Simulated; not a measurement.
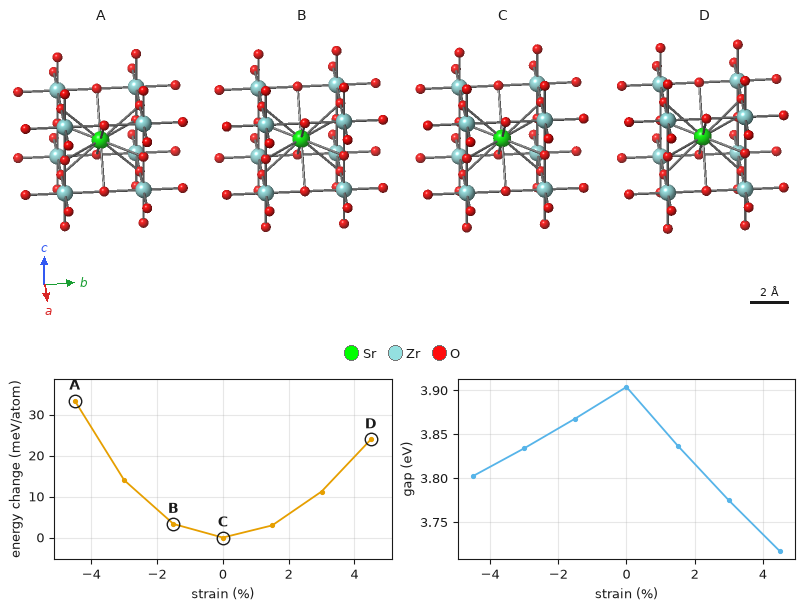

Members of a series of calculations on crystalline SrZrO3 (set up in Pm-3m), marked on the first curve. The picture is a ball-and-stick view of the cell of the calculation, seen from a free direction.

All numbers below come from DFT r2SCAN, scalar-relativistic, plane waves, PAW. Settings: plane-wave cutoff 500 eV; k-point mesh 6 × 6 × 6; occupations gaussian; smearing width 0.02 eV; no spin polarisation.

### Which kind of strain is it, and how does the structure respond?

Uniaxial strain along c; a, b and atoms relaxed. A (strain −4.5 %): energy change 33.4 meV/atom, volume 13.87 Å³ per atom, gap 3.80 eV. B (strain −1.5 %): energy change 3.3 meV/atom, volume 14.13 Å³ per atom, gap 3.87 eV. C (strain 0.0 %): energy change 0.0 meV/atom, volume 14.27 Å³ per atom, gap 3.90 eV. D (strain 4.5 %): energy change 23.9 meV/atom, volume 14.68 Å³ per atom, gap 3.72 eV. The rest compares A with D. The drawn cell changes as follows: a = b 4.184 → 4.115 Å (−1.7 %), c 3.961 → 4.334 Å (+9.4 %); the volume changes by +5.8 %. Near-neighbour distances before and after: O–Zr 1.980 → 2.167 Å, O–Sr 2.881 → 2.988 Å, O–Sr 2.959 → 2.910 Å.

Wall-clock times with 5 atoms in the input, where recorded: r2SCAN single point, 3.3 s on one thread of Intel Xeon 6975P-C (Granite Rapids); r2SCAN cell relaxation (6 runs), 39 to 44 s each on one thread of Intel Xeon Platinum 8259CL (Skylake/Cascade Lake). Each time covers all that its run computed. The hosts were shared with other jobs. The program was a development build.
